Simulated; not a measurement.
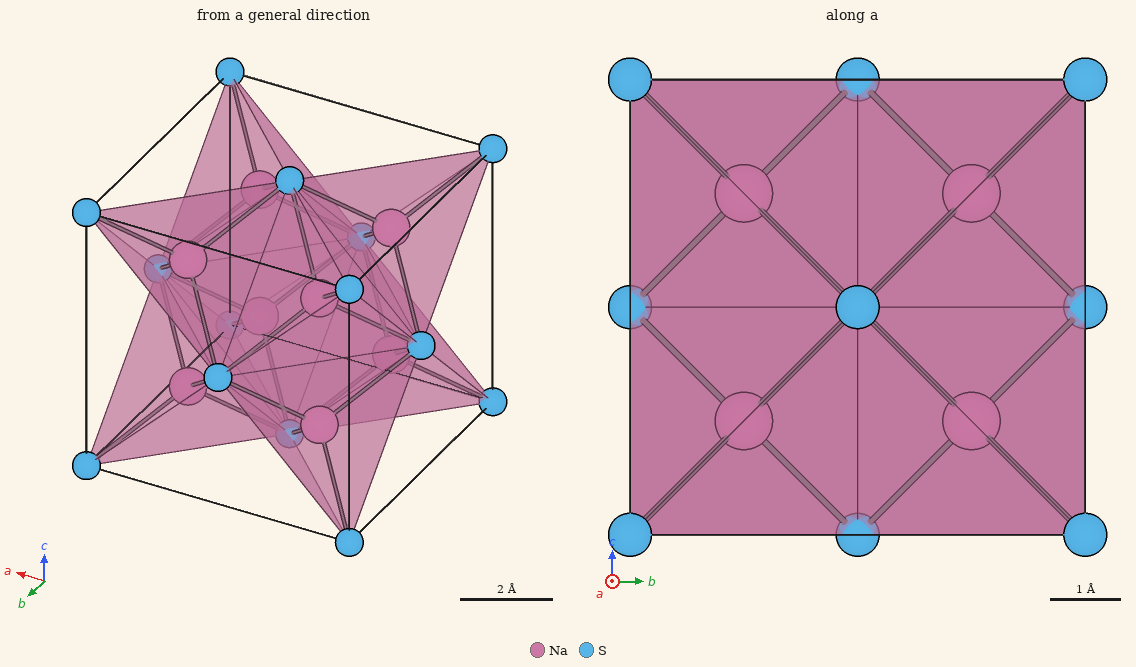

View from a general direction and along the a axis, drawn as a polyhedral model. The edges of the conventional unit cell are marked.

Edges and angles: a = 6.526 Å, b = 6.526 Å, c = 6.526 Å, α = 90.00°, β = 90.00°, γ = 90.00°.

The composition is Na2S.

### To which lattice type does it belong?

Face-centred cubic.

### Name the space group.

Fm-3m (No. 225), with Na on 8c and S on 4a.

### Which textbook structure type do you recognise?

Antifluorite.

### To which atoms is each Na bonded?

Each Na has four S in a tetrahedral arrangement at about 2.8 Å.

### Describe the bonded network.

The bonds build a three-dimensional framework.

### What shapes are drawn, and how do they link up?

The polyhedra are NaS4 tetrahedra; they share corners and edges.

The structure was taken from a structure as deposited in the Crystallography Open Database. Earlier steps of the study may have refined or changed the cell and positions. It went into a calculation with the program.

Run time: the r2SCAN single point behind this (3 atoms in its input) needed 3.4 s of wall time on one thread (processor not recorded). The program was a development build.
